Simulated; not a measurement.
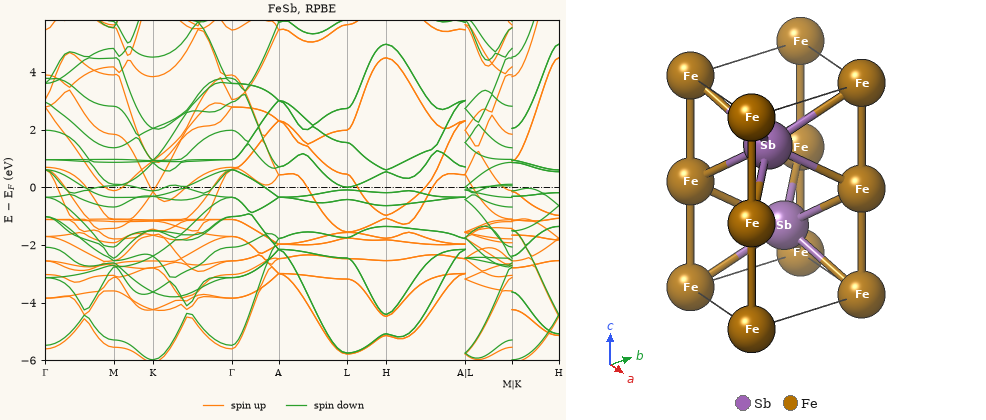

Band structure, beside the structure. Energies are counted from the Fermi level.

This input was run:

```yaml
crystal:
  lattice:
    - [4.06, 0.0, 0.0]
    - [-2.03, 3.5160631394, 0.0]
    - [0.0, 0.0, 5.13]
  atoms:
    - { symbol: Sb, position: [0.6666666667, 0.3333333333, 0.75] }
    - { symbol: Sb, position: [0.3333333333, 0.6666666667, 0.25] }
    - { symbol: Fe, position: [0.0, 0.0, 0.5], spin: 3.0 }
    - { symbol: Fe, position: [0.0, 0.0, 0.0], spin: 3.0 }
hamiltonian:
  xc: rpbe
  pseudopotentials: { kind: paw }
magnetization:
  spin_polarized: true
kpoints:
  mp_grid: { grid: [8, 8, 5] }
  band_path:
    path:
      - [[0.0, 0.0, 0.0], [0.5, 0.0, 0.0], [0.3333333333, 0.3333333333, 0.0], [0.0, 0.0, 0.0], [0.0, 0.0, 0.5], [0.5, 0.0, 0.5], [0.3333333333, 0.3333333333, 0.5], [0.0, 0.0, 0.5]]
      - [[0.5, 0.0, 0.5], [0.5, 0.0, 0.0]]
      - [[0.3333333333, 0.3333333333, 0.0], [0.3333333333, 0.3333333333, 0.5]]
    npoints: 14
scf:
  occupations: { method: fermi_dirac, width: 0.05 }
  n_extra_bands: 10
output:
  forces: true
  stress: true
  eigenvalues: true
  fatbands: true
```

System: NiAs-type FeSb, space group P6_3/mmc, 4 atoms in the cell.

Computed with an electronic-structure code: RPBE, built-in PAW, collinear spin, ferromagnetic start, no spin-orbit coupling, 8×8×5 k mesh, 420 eV cutoff, Fermi-Dirac smearing of 0.05 eV.

Metal, semiconductor or insulator?

A metal: bands cross the Fermi level along this path.

Which levels at A lie nearest to the Fermi level?

At A the nearest levels lie 0.35 eV below and 0.43 eV above the Fermi level.

The run ends ferromagnetic, with 3.10 μB a cell. Spin-orbit coupling is left out, which matters for Sb. The magnetic state is the one that this start led to; another may lie lower. The PAW data sets were made with another functional. Bands are joined in order of energy, so crossings between the computed points show as kinks or gaps.

Cost: the RPBE band structure behind this (4 atoms in its input) took 13 s on 2 threads of Intel Xeon Platinum 8488C (Sapphire Rapids), with a peak memory of 0.64 GiB. Launch command: `dft run input.yaml --threads 2 --pin off --max-ram 5632MiB --backend cpu --events-out ev --progress --plain --runs-dir out`. The host was shared, and the program was a development build.
